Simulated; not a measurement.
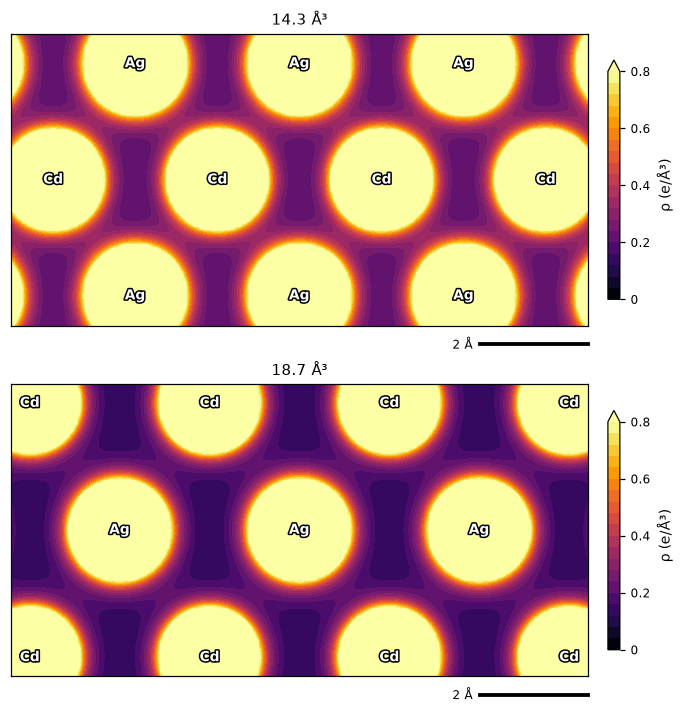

CdAg. The valence charge density (pseudo) of cells scaled evenly to different volumes (given per atom above each panel), on the (11̄0) plane of each (indices in the axes of the cell below), at one length scale and on one colour scale.

Computed without spin polarisation.

Theory: DFT r2SCAN, scalar-relativistic, plane waves, PAW.

The largest cell:

```
CELL_PARAMETERS angstrom
3.34644 0.00000 0.00000
0.00000 3.34644 0.00000
0.00000 0.00000 3.34644
ATOMIC_POSITIONS crystal
Cd 0.50000 0.50000 0.50000
Ag 0.00000 0.00000 0.00000
```

| volume (Å³/atom) | Cd–Ag contact in the plane (Å) | ρ at its midpoint (e/Å³) | pressure (GPa) | 
| --- | --- | --- | --- |
| 14.28 | 2.647 | 0.330 | 50.0 | 
| 16.89 | 2.800 | ? | ? | 
| 18.74 | 2.898 | 0.207 | 0.0 | 

**Estimate the missing row, and compare with the calculation.**

Over the known rows ln ρ falls by 1.86 per Å of Cd–Ag distance (the line through the two), which gives 0.248 e/Å³ at 2.800 Å; the calculation gives 0.248 e/Å³. For the pressure, a straight line in volume between the neighbouring rows gives 20.7 GPa; the calculation gives 12.0, lower because pressure rises ever faster on compression.

Time and hardware: 3 timed runs behind this (inputs of 2 atoms) took 35 to 55 s of wall time each, on one thread of Arm Neoverse V1 or Arm Neoverse V2. Among them: r2SCAN cell relaxation, 35 s. Launch command: `dft run input.yaml --threads 1 --pin off --max-ram 2560MiB --backend cpu --events-out ev --progress --plain --runs-dir out`. The hosts were shared with other jobs. The program was a development build.
